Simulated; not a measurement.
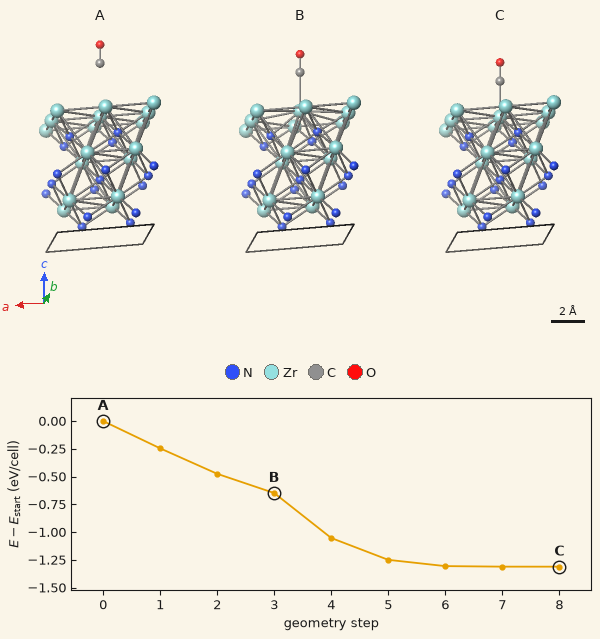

Frames of a constrained relaxation of a slab of composition Zr$_{12}$CN$_{12}$O (cut from the Fm-3m phase), marked on the history of the run. A ball-and-stick model of the cell of the calculation, outlined in the plane, without the vacuum (origin shifted), seen from a free direction.

Case: 1 CO a cell, upright, over a top Zr site. The slab is the (1 1 1) face of ZrN with CO on it. 12 atoms are held fixed.

Computed with DFT PBE+D3(BJ), scalar-relativistic, plane waves, PAW.

The input:
```yaml
crystal:
  lattice:
    - [6.4475937667, 0.0, 0.0]
    - [-3.2237968834, 5.5837799953, 0.0]
    - [0.0, 0.0, 25.7305478322]
  atoms:
    - { symbol: "N", position: [0.1666666667, 0.3333333333, 0.3109144839] }
    - { symbol: "N", position: [0.1666666667, 0.8333333333, 0.3109144839] }
    - { symbol: "N", position: [0.6666666667, 0.3333333333, 0.3109144839] }
    - { symbol: "N", position: [0.6666666667, 0.8333333333, 0.3109144839] }
    - { symbol: Zr, position: [0.3333333333, 0.1666666667, 0.3620641747] }
    - { symbol: Zr, position: [0.3333333333, 0.6666666667, 0.3620641747] }
    - { symbol: Zr, position: [0.8333333333, 0.1666666667, 0.3620641747] }
    - { symbol: Zr, position: [0.8333333333, 0.6666666667, 0.3620641747] }
    - { symbol: "N", position: [0.5, 0.5, 0.4132138656] }
    - { symbol: "N", position: [0.5, 0.0, 0.4132138656] }
    - { symbol: "N", position: [0.0, 0.5, 0.4132138656] }
    - { symbol: "N", position: [0.0, 0.0, 0.4132138656] }
    - { symbol: Zr, position: [0.6666666667, 0.3333333333, 0.4662069413] }
    - { symbol: Zr, position: [0.6666666667, 0.8333333333, 0.4662069413] }
    - { symbol: Zr, position: [0.1666666667, 0.3333333333, 0.4662069413] }
    - { symbol: Zr, position: [0.1666666667, 0.8333333333, 0.4662069413] }
    - { symbol: "N", position: [0.8333333333, 0.6666666667, 0.5160750556] }
    - { symbol: "N", position: [0.8333333333, 0.1666666667, 0.5160750556] }
    - { symbol: "N", position: [0.3333333333, 0.6666666667, 0.5160750556] }
    - { symbol: "N", position: [0.3333333333, 0.1666666667, 0.5160750556] }
    - { symbol: Zr, position: [0.0, 0.5, 0.5659757012] }
    - { symbol: Zr, position: [0.0, 0.0, 0.5659757012] }
    - { symbol: Zr, position: [0.5, 0.5, 0.5659757012] }
    - { symbol: Zr, position: [0.5, 0.0, 0.5659757012] }
    - { symbol: C, position: [0.5, 0.0, 0.695005212] }
    - { symbol: O, position: [0.5, 0.0, 0.7396991691] }
basis:
  ecutwfc: 420
kpoints:
  mp_grid: { grid: [4, 4, 1] }
hamiltonian:
  xc: pbe
  dispersion: d3bj
scf:
  occupations: { method: gaussian, width: 0.1 }
output:
  forces: true
  eigenvalues: true
relax:
  adjacent_minimum: "off"
  f_tol: 0.04
  max_steps: 100
  constraints: [{ sites: [0, 1, 2, 3, 4, 5, 6, 7, 8, 9, 10, 11] }]
efield:
  axis: 3
  dipole_correction: true
  ramp_width: 0.04
```

Command:
```bash
dft run input.yaml --threads 4 --pin off --max-ram 10240MiB --backend cpu --events-out ev --progress --plain --runs-dir out
```

What happens along the run?

Answer. The largest move is that of C25, 1.12 Å along the normal (−c). Largest moves by element: C 1.12 Å, O 1.10 Å, N 0.02 Å, Zr 0.02 Å. The cell stays as it was. Near-neighbour distances that change, for instance: Zr24–C25 3.320 → 2.215 Å, Zr15–N18 2.261 → 2.242 Å, Zr13–Zr21 3.171 → 3.186 Å, Zr21–Zr22 3.224 → 3.209 Å. New near contacts form: Zr24–C25 (3.32 → 2.22 Å). Over 8 geometry steps the energy falls by 1.311 eV per cell of the calculation. Largest force component left free by the constraints: 1.2 eV/Å at the start, 0.012 eV/Å at the end. Cost: 3.4 min on 4 threads of Arm Neoverse V1, with other jobs on the host, peak memory 2.1 GiB. From step 0 to 3: O26 moves most (0.59 Å), energy −0.648 eV per cell of the calculation. From step 3 to 8: C25 moves most (0.55 Å), energy −0.663 eV per cell of the calculation.

| step | E − E(0), meV/atom | largest force component, eV/Å |
| --- | --- | --- |
| 0 | 0.00 | 1.2213 |
| 1 | -9.45 | 0.9562 |
| 2 | -18.27 | 2.4558 |
| 3 | -24.93 | 3.1345 |
| 4 | -40.50 | 2.0212 |
| 5 | -48.07 | 0.8439 |
| 6 | -50.24 | 0.2450 |
| 7 | -50.42 | 0.0778 |
| 8 | -50.43 | 0.0123 |

Limits of the set-up: the periodic images lie only 6.4 Å apart, so the values are limited by the cell's size.
